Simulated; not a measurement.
Hf₈BO₁₆ (charge +1): single-point calculation (part 1 of 2)

- system: Hf₈BO₁₆ (defect cell, 25 atoms in the cell, total charge +1)
- method: DFT, PBEsol, plane waves, PAW, no spin polarisation

The structure derives from a Materials Project entry. Figures and captions count atoms from 1; the log counts them from 0 in places.

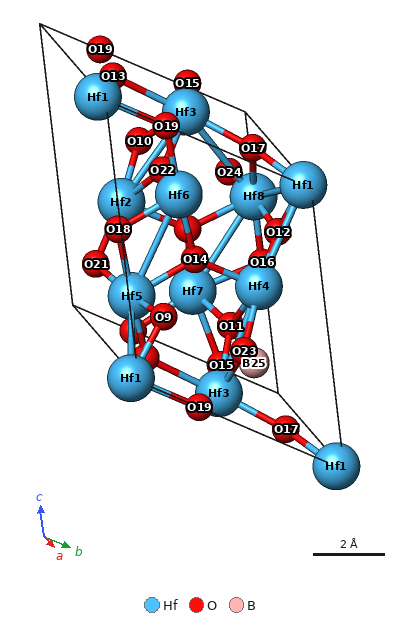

*The structure as given in the input (ball-and-stick view of the cell of the calculation, seen slightly off an axis; atoms are numbered from 1 in the order of the input). An atom can appear more than once, as a periodic image.*

Summary

- outcome: converged
- electrons treated: 306
- free energy: −133965.9396 eV
- Fermi energy: 15.674 eV
- gap on the k-point mesh: 1.81 eV
- largest force (length of the vector): 0.065 eV/Å
- hardware: 4 threads of Intel Xeon @ 2.50GHz (Skylake/Cascade Lake), 64 GiB of memory available, shared host
- wall time: 17 s (CPU time 56 s)
- peak memory: 1.5 GiB

Notes

Settings noted for this run: scf.occupations.method set to fermi_dirac (from gaussian); scf.occupations.width set to 0.2 (from 0.01). These settings are looser than, or depart from, a standard set-up, so the numbers are not reference values for this system. The cell is charged and computed with a neutralising background, so its energy and pressure depend on the cell and aren't those of a real crystal. The mesh needn't hold the band edges, so the true gap of this method can differ. Spin–orbit coupling is left out, which matters for Hf.

Input
```yaml
crystal:
  lattice:
    - [-4.8301248097, 4.8301248097, 0.0]
    - [-4.8301248097, -4.8301248097, 0.0]
    - [4.8301248097, 0.0, 6.4194328281]
  atoms:
    - { symbol: Hf, position: [-0.0726595854, 0.9831479171, -0.0132169387] }
    - { symbol: Hf, position: [0.2585673604, 0.2362307191, 0.5112407736] }
    - { symbol: Hf, position: [0.5093379587, 0.5474950629, -0.0033751401] }
    - { symbol: Hf, position: [0.7475852479, 0.7469239352, 0.503921683] }
    - { symbol: Hf, position: [0.6309821231, 0.1226731125, 0.2423781629] }
    - { symbol: Hf, position: [0.8788064895, 0.3531826996, 0.7420575666] }
    - { symbol: Hf, position: [0.1113272451, 0.5910269734, 0.2658161909] }
    - { symbol: Hf, position: [0.3576206493, 0.8877572827, 0.7611682724] }
    - { symbol: O, position: [0.9487834997, 0.1815416323, 0.2732746454] }
    - { symbol: O, position: [0.1879384158, 0.3823583427, 0.7540532076] }
    - { symbol: O, position: [0.4075687529, 0.6778481127, 0.2498091549] }
    - { symbol: O, position: [0.6479907784, 0.9051477378, 0.720319883] }
    - { symbol: O, position: [0.4811185604, 0.2025566865, 0.0073826427] }
    - { symbol: O, position: [0.7269674288, 0.4394371836, 0.4974392767] }
    - { symbol: O, position: [0.0530653131, 0.7059760506, 0.0232586432] }
    - { symbol: O, position: [0.2165094748, 0.932081048, 0.5025562541] }
    - { symbol: O, position: [0.6462806057, 0.8279583798, -0.0061140976] }
    - { symbol: O, position: [0.7733114205, 0.0520288619, 0.4954630619] }
    - { symbol: O, position: [-0.0003626008, 0.2943380195, 0.0006432837] }
    - { symbol: O, position: [0.2748849073, 0.5542814838, 0.5189938267] }
    - { symbol: O, position: [0.3180481523, 0.0492689449, 0.2482905521] }
    - { symbol: O, position: [0.579623759, 0.3714047287, 0.7529438956] }
    - { symbol: O, position: [0.8098238917, 0.6132938776, 0.2495857665] }
    - { symbol: O, position: [0.0491539129, 0.8657453697, 0.7588226584] }
    - { symbol: B, position: [0.2990392948, 0.8075672787, 0.1293192498] }
  host:
    lattice:
      - [4.8301248097, 0.0, 0.0]
      - [0.0, 4.8301248097, 0.0]
      - [0.0, 0.0, 3.209716414]
    atoms:
      - { symbol: Hf, position: [0.0, 0.0, 0.0] }
      - { symbol: Hf, position: [0.5, 0.5, 0.5] }
      - { symbol: O, position: [0.1949699023, 0.8050300977, 0.5] }
      - { symbol: O, position: [0.3050300977, 0.3050300977, 0.0] }
      - { symbol: O, position: [0.6949699023, 0.6949699023, 0.0] }
      - { symbol: O, position: [0.8050300977, 0.1949699023, 0.5] }
total_charge: 1
basis:
  ecutwfc: 420
  xc_grid: 2
kpoints:
  mp_grid: { grid: [2, 2, 2], shift: [0.0, 0.0, 0.0] }
hamiltonian:
  xc: pbesol
scf:
  occupations: { method: fermi_dirac, width: 0.2 }
output:
  forces: true
  eigenvalues: true
```

Command:
```bash
dft run input.yaml --threads 4 --pin off --max-ram 10240MiB --backend cpu --events-out ev --progress --plain --runs-dir out
```

The program's output
```
band count auto-derived: 190 (N_el = 306.0; filled up to band 153; 184 by the electrons, moments and atoms)
Engine: dft, x86_64-unknown-linux-gnu
Pseudopotentials: kind: paw
Pseudopotential: Hf, paw, valence charge 26, recommended cutoff 420 eV (normal), Hf.paw
Pseudopotential: O, paw, valence charge 6, recommended cutoff 420 eV (normal), O.paw
Pseudopotential: B, paw, valence charge 3, recommended cutoff 420 eV (normal), B.paw
Functional definition: PBEsol
  exchange = pbesol_x
  correlation = pbesol_c
Crystal: 25 atoms, lattice volume = 299.532 Å³
Basis set: ecut = 420 eV, 5841 PW (Γ), exchange–correlation on 96×96×108 points (8 copies of the dense FFT grid, shifted against one another)
Bands: 190, of which v1, the nominal top of the filled ones, is band 153 counted from 1 (152 counted from 0)
Symmetry: 1 space group operations
Space group: P1 (ITA 1), of the structure as read, at distance tolerance 6.7e-5 Å
k-points: 8
Non-local potential: Hf, projectors of the file, l = 0: 3, l = 1: 2, l = 2: 2, l = 3: 3
Non-local potential: O, projectors of the file, l = 0: 2, l = 1: 2, l = 2: 1
Non-local potential: B, projectors of the file, l = 0: 2, l = 1: 2, l = 2: 1
PAW form: soft (Blöchl's): semilocal exchange-correlation on the pseudo side does not see the compensation charge
PAW frozen core: Hf, regenerated for the run's functional, and the local potential with it (the file was generated under x = pbe(κ = 0.804, μ = 0.2195149727645171), c = pbe(β = 0.06672455060314922))
PAW frozen core: O, regenerated for the run's functional, and the local potential with it (the file was generated under x = pbe(κ = 0.804, μ = 0.2195149727645171), c = pbe(β = 0.06672455060314922))
PAW frozen core: B, regenerated for the run's functional, and the local potential with it (the file was generated under x = pbe(κ = 0.804, μ = 0.2195149727645171), c = pbe(β = 0.06672455060314922))
PAW one-centre angular grid: Hf, 590 points (default); XC on 64 Gauss nodes
PAW one-centre angular grid: O, 110 points (default); XC on 64 Gauss nodes
PAW one-centre angular grid: B, 110 points (default); XC on 64 Gauss nodes
Initial density: superposition of atomic densities (neutral atoms scaled as one to the charged cell's electrons: chi_scale 0, normalization atom), corrected by the library's trained network
Initial wavefunctions: pseudopotential atomic-orbital guess
Functional: x = pbesol(κ = 0.804, μ = 0.12345679012345678), c = pbesol(β = 0.046)
SCF iter   1: F=—  HF=-133966.382613 eV  |F-HF|=—  |Δ(HF+E_count)|=         —  Δρ=2.15e-2  dr2=1.46e0  ethr=1.77e-3  ⟨swp⟩=5.0  Hψ=4902  notcnv=0
preconditioner: auto → Resta (q_TF=auto, 2.738 Å⁻¹)  ε∞=4.9  [insulator: Δε(μ)=1.436 eV  Ē_g=18.386 eV  σ=0.200 eV  W_gap=0.94  n_scr=104 (ndim 8)  ℏωp=36.5 eV  f_vac=0.071  D(μ)=0.40/eV (n_scr^D=0)  ε∞_Penn≈4.9]
SCF iter   2: F=—  HF=-133966.005172 eV  |F-HF|=—  |Δ(HF+E_count)|=   3.77e-1  Δρ=7.11e-3  dr2=1.47e-1  ethr=4.77e-4  ⟨swp⟩=3.0  Hψ=3258  notcnv=0  defer=14
SCF iter   3: F=—  HF=-133965.947899 eV  |F-HF|=—  |Δ(HF+E_count)|=   5.73e-2  Δρ=3.52e-3  dr2=4.56e-2  ethr=4.82e-5  ⟨swp⟩=2.0  Hψ=2346  notcnv=0  defer=14
SCF iter   4: F=—  HF=-133965.938285 eV  |F-HF|=—  |Δ(HF+E_count)|=   9.61e-3  Δρ=1.13e-3  dr2=4.06e-3  ethr=1.49e-5  ⟨swp⟩=2.0  Hψ=2730  notcnv=0  defer=14
SCF iter   5: F=—  HF=-133965.940190 eV  |F-HF|=—  |Δ(HF+E_count)|=   1.91e-3  Δρ=5.22e-4  dr2=9.67e-4  ethr=1.33e-6  ⟨swp⟩=2.0  Hψ=2883  notcnv=0  defer=14
SCF iter   6: F=—  HF=-133965.939822 eV  |F-HF|=—  |Δ(HF+E_count)|=   3.69e-4  Δρ=1.48e-4  dr2=8.16e-5  ethr=3.16e-7  ⟨swp⟩=2.0  Hψ=2727  notcnv=0  defer=14
SCF iter   7: F=—  HF=-133965.939607 eV  |F-HF|=—  |Δ(HF+E_count)|=   2.15e-4  Δρ=9.47e-5  dr2=3.04e-5  ethr=2.67e-8  ⟨swp⟩=2.0  Hψ=2820  notcnv=0  defer=14
SCF iter   8: F=—  HF=-133965.939617 eV  |F-HF|=—  |Δ(HF+E_count)|=   1.04e-5  Δρ=6.66e-5  dr2=1.37e-5  ethr=9.93e-9  ⟨swp⟩=2.0  Hψ=2725  notcnv=0  defer=14
SCF iter   9: F=—  HF=-133965.939616 eV  |F-HF|=—  |Δ(HF+E_count)|=   1.49e-6  Δρ=1.22e-5  dr2=6.40e-7  ethr=4.48e-9  ⟨swp⟩=2.0  Hψ=2693  notcnv=0  defer=14
SCF iter  10: F=—  HF=-133965.939616 eV  |F-HF|=—  |Δ(HF+E_count)|=   4.25e-7  Δρ=1.04e-5  dr2=3.10e-7  ethr=2.09e-10  ⟨swp⟩=2.0  Hψ=2727  notcnv=0  defer=14
SCF iter  11: F=-133965.939616 eV  HF=-133965.939616 eV  |F-HF|=2.30e-8  |Δ(HF+E_count)|=   6.26e-8  Δρ=5.14e-6  dr2=8.43e-8  ethr=3.27e-11  ⟨swp⟩=9.2  Hψ=6343  notcnv=0
SCF 1 converged in 11 iterations: F = -133965.939616 eV  dr2 = 8.43e-8
  greatest PAW one-centre occupation: 0.999 electrons in one spin orbital (limit 2), on the Hf atom at site 7 (counted from 0), in its partial waves of l = 3
```

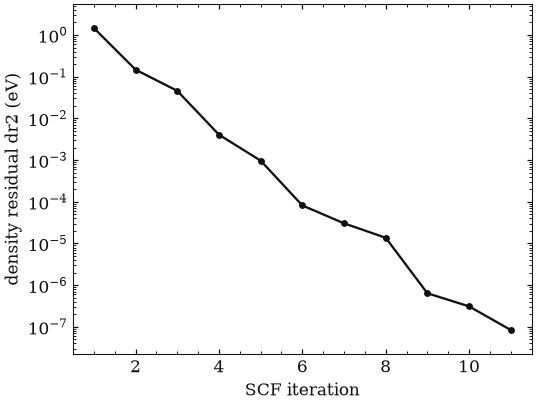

*Convergence of the self-consistent field: density residual dr2 against the SCF iteration.*

The residual falls at every step.

```
SCF converged after 11 iterations
Free energy (F): -133965.939616 eV
Harris-Foulkes:  -133965.939616 eV  (|F-HF|=2.30e-8)
Internal energy: -133965.900063 eV  (E = F + TS)
E sigma→0 (E₀):  -133965.919840 eV
Entropy (-TS):   -0.039553 eV (-1.582 meV/atom)
Fermi energy:    15.674012 eV
--- Per-component energies (eV) ---
  E_band       = -383.457524
  E_kinetic    = 6191.933769
  E_local      = -51402.296099  (includes V_loc(G=0)·N_el)
  E_nonlocal   = -9116.239835
  E_hartree    = 23391.403594
  E_xc         = -3563.244803
  E_vxc        = -3641.215883  (∫ρ·V_xc dr)
  E_paw        = -56966.066706  (= ΣΔE_a)
  E_vpaw       = 10801.504683  (= ΣTr[D̂ρ^β])
  E_aug_tail   = 0.039482  (compensation charges beyond the density's cutoff)
  E_ewald      = -42512.017515
  E_core_change = 10.588050  (= ΣΔE_core)
  E_smearing   = -0.039553  (= −TS)
  E_closure    = -0.000000  (closes the sum)
  E_deformation_potential = 22.027517  (in the stress; not in F)
  Σ components = -133965.939616   (vs F -133965.939616, Δ=0.00e0)
--- Forces (eV/Å), atoms counted from 1 ---
  atom   1  Hf    -0.00324435    -0.01391394    -0.00700422
  atom   2  Hf     0.00097103    -0.00371215     0.00145523
  atom   3  Hf     0.00885603     0.02314888    -0.00788639
  atom   4  Hf    -0.00091416    -0.00536762     0.01101644
  atom   5  Hf    -0.01769360     0.00044587     0.02052512
  atom   6  Hf     0.00141182     0.00309631    -0.00493270
  atom   7  Hf     0.00690564     0.00052432     0.01418956
  atom   8  Hf    -0.00490779    -0.01171619    -0.01725667
  atom   9  O      0.00426873    -0.00601949     0.00232193
  atom  10  O     -0.00601913     0.00131889     0.01429157
  atom  11  O     -0.01992215    -0.00687686    -0.02809248
  atom  12  O      0.00325556     0.00179964     0.00114891
  atom  13  O     -0.00602204    -0.00749416     0.00437451
  atom  14  O      0.00055669     0.00460836    -0.01001201
  atom  15  O     -0.01580792     0.01492613    -0.00295856
  atom  16  O      0.00361992    -0.00096756     0.00294579
  atom  17  O      0.02861304    -0.00633748     0.00195605
  atom  18  O     -0.00251610     0.00043760     0.00103932
  atom  19  O     -0.00136277    -0.00020928     0.00287517
  atom  20  O     -0.00116566     0.00043083    -0.00423831
  atom  21  O     -0.01192027     0.02855082    -0.03029873
  atom  22  O      0.00396026    -0.00382249     0.00726210
  atom  23  O     -0.00527380     0.00327827    -0.01526497
  atom  24  O     -0.00893810     0.01305845     0.00408099
  atom  25  B      0.04333971    -0.02922879     0.03845426
  max |Σ_I F_I| component: 5.06e-5 eV/Å
--- Band table (eV; the first three rows and the last of 8) ---
```
